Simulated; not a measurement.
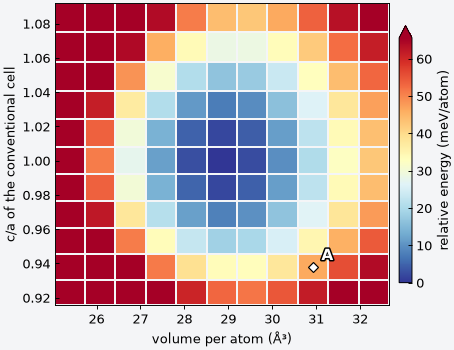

PbSe (Fm-3m, No. 225; 2 atoms in the cell). The energy is mapped over volume and the cell's shape. Coordinates scanned: (1) volume per atom; (2) c/a of the conventional cell. Nothing is relaxed (symmetry fixes all fractional coordinates). The scan uses an 11 × 11 grid. Points are written as (first, second). Energies: meV/atom, counted from the lowest grid point. The D3 coefficients switch with the coordination numbers inside this range, which puts artificial structure into the map. Method: DFT PBE+D3(BJ), scalar-relativistic, plane waves, PAW. Settings: cutoff 420 eV, k-mesh 10×10×10, gaussian smearing 0.03 eV, no spin polarisation.

In the figure: one coloured cell a grid point, one colour for all values above the top of the scale, the point A.

### Is A at rest? If not, where is it pushed?

A, at (30.93 Å³, 0.938), is not a stationary point. The computed force is 14 meV/atom for each Å³ towards smaller values of volume per atom and 890 meV/atom for each unit towards larger values of c/a of the conventional cell.

Cost: the run behind this (2 atoms in its input) took 6.7 min (wall time) on one thread of Intel Xeon Platinum 8559C (Emerald Rapids). Launch command: `dft run input.yaml --threads 1 --pin off --max-ram 2048MiB --backend cpu --events-out ev --progress --plain --runs-dir out`. The host was shared, and the program was a development build.
